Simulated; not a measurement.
System: Ga₂AsP, space group R3m (No. 160).

The given structure:
```yaml
crystal:
  lattice:
    - [1.96511, 1.13456, 6.41726]
    - [-1.96511, 1.13456, 6.41726]
    - [0.00000, -2.26911, 6.41726]
  atoms:
    - { symbol: Ga, position: [0.99756, 0.99756, 0.99756] }
    - { symbol: Ga, position: [0.50249, 0.50249, 0.50249] }
    - { symbol: P, position: [0.62502, 0.62502, 0.62502] }
    - { symbol: As, position: [0.12493, 0.12493, 0.12493] }
```

How it was computed, with an electronic-structure code: all atoms of one element of a crystal moved along a line, all else fixed, by plane-wave density functional theory with PAW datasets, free energies less that of the undisturbed cell; scalar-relativistic. Level: PBEsol, no spin polarisation.

wave cutoff 420 eV; k mesh 12×12×12; occupations Gaussian; smearing width 0.05 eV; k shift (0, 0, 0) (mesh steps); start as given; moved element Ga; direction (0, −0.9489, −0.3156) (Cartesian unit vector).

Predict the energy change and force along the direction (sum over moved atoms) against displacement. The displacement takes the values −0.100, −0.050, 0.000, 0.025, 0.075 Å.

The energy rises on both sides of the starting structure, which is therefore the lowest of these points. The energy change is 0.0840 eV/cell at displacement −0.100 Å and 0.0578 eV/cell at 0.075 Å; the lowest computed point is at displacement 0.000 Å (0.0000 eV/cell). The force along the direction (sum over moved atoms) falls from 1.58 eV/Å at displacement −0.100 Å to −1.60 eV/Å at 0.075 Å, and changes sign near 0.000 Å.

| displacement (Å) | energy change (eV/cell) | force along the direction (sum over moved atoms) (eV/Å) |
| --- | --- | --- |
| −0.100 | 0.0840 | 1.58 |
| −0.050 | 0.0222 | 0.86 |
| 0.000 | 0.0000 | 0.00 |
| 0.025 | 0.0061 | −0.49 |
| 0.075 | 0.0578 | −1.60 |

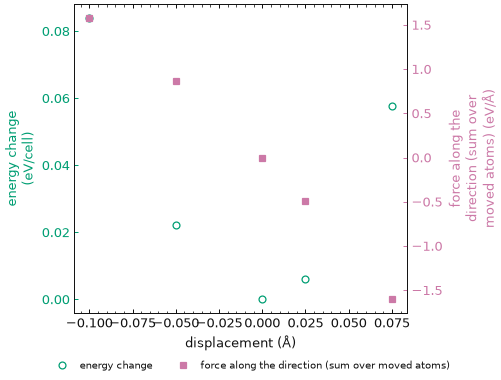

Keep in mind: reference crystal is not relaxed.

Time and hardware: 5 of the runs behind this (PBEsol single point; inputs of 4 atoms) took 46 s to 5 min of wall time each (median 3.5 min), on one thread of Intel Xeon at 2.5 GHz (Skylake/Cascade Lake) or Intel Xeon at 2.7 GHz. Launch command: `dft run input.yaml --threads 1 --pin off --max-ram 2560MiB --backend cpu --events-out ev --progress --plain --runs-dir out`. The hosts were shared, and the program was a development build.
